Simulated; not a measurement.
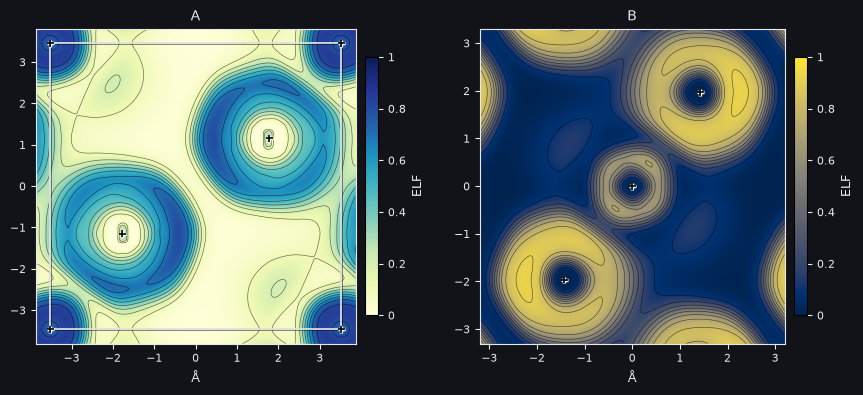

The ELF of 2 systems, each on a plane through atoms (crosses mark nuclei in the plane).

Level of theory: Kohn-Sham DFT of a periodic cell, PBE, built-in PAW.

System 1: TiS₂, the (110) plane of the conventional cell. Space group P-3m1.

```
CELL_PARAMETERS angstrom
3.41200 0.00000 0.00000
-1.70600 2.95488 0.00000
0.00000 0.00000 5.69500
ATOMIC_POSITIONS crystal
Ti 0.00000 0.00000 0.00000
S 0.66667 0.33333 0.75000
S 0.33333 0.66667 0.25000
```

System 2: HfTe₂, the (110) plane of the conventional cell. Space group P-3m1; a structure from a database of computed crystals, not necessarily the ambient phase.

> Which map belongs to which system?

Panel A is system 2, HfTe₂: the plane holds Hf and Te. Hf–Te (2.89 Å): the ELF peaks at about 0.70 in the valence shell of Te, 1.3 Å from its nucleus, and is about 0.60 at the midpoint. Panel B is system 1, TiS₂: the plane holds Ti and S. Ti–S (2.43 Å): the ELF peaks at about 0.85 in the valence shell of S, 0.8 Å from its nucleus, and is about 0.50 at the midpoint.

Of two timed runs behind this (PBE single point; inputs of 3 atoms), the shorter needed 2.3 s of wall time and the longer 6.7 s, on 1 to 2 threads of Intel Xeon Platinum 8175M (Skylake/Cascade Lake) or Intel Xeon at 2.3 GHz. The hosts were shared, and the program was a development build.
